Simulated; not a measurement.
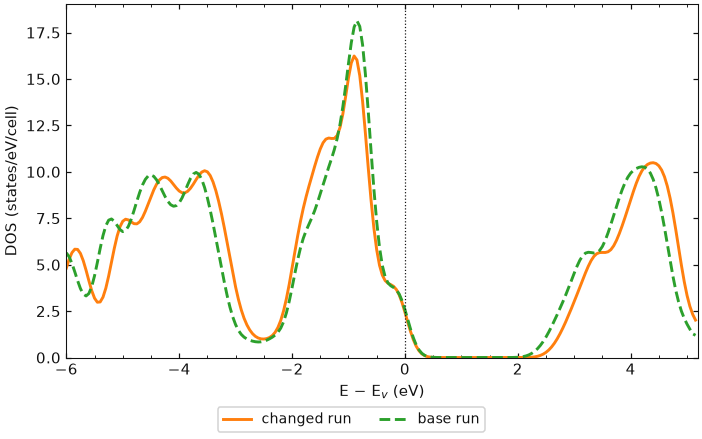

Densities of states of two runs on ScCuO₂, space group R-3m (No. 166), 8 atoms in the cell, each from its own valence-band top, built from the levels of each run's k mesh with Gaussians 0.4 eV wide, which blur the band edges.

Base run: DFT with r2SCAN, PAW plane waves, no spin polarisation, 7×4×7 k mesh, 500 eV cutoff, Fermi-Dirac smearing of 0.1 eV.

The second run changes basis.ecutwfc from 500 eV to 250 eV.

**What does the change do to the electronic structure?**

The base run has a gap of 2.33 eV on its mesh; the changed run has a gap of 2.56 eV on its mesh. The free energy rises by 1523 meV an atom. The changed setting is too loose to trust, so the base run is the one to use.

On the base run: The atoms aren't at rest in this cell (largest force 0.8 eV/Å), so the relaxed material can differ.

Cost: of two timed runs behind this (inputs of 8 atoms), the shorter needed 12 s of wall time and the longer 28 s, on one thread (processor not recorded). The program was a development build.
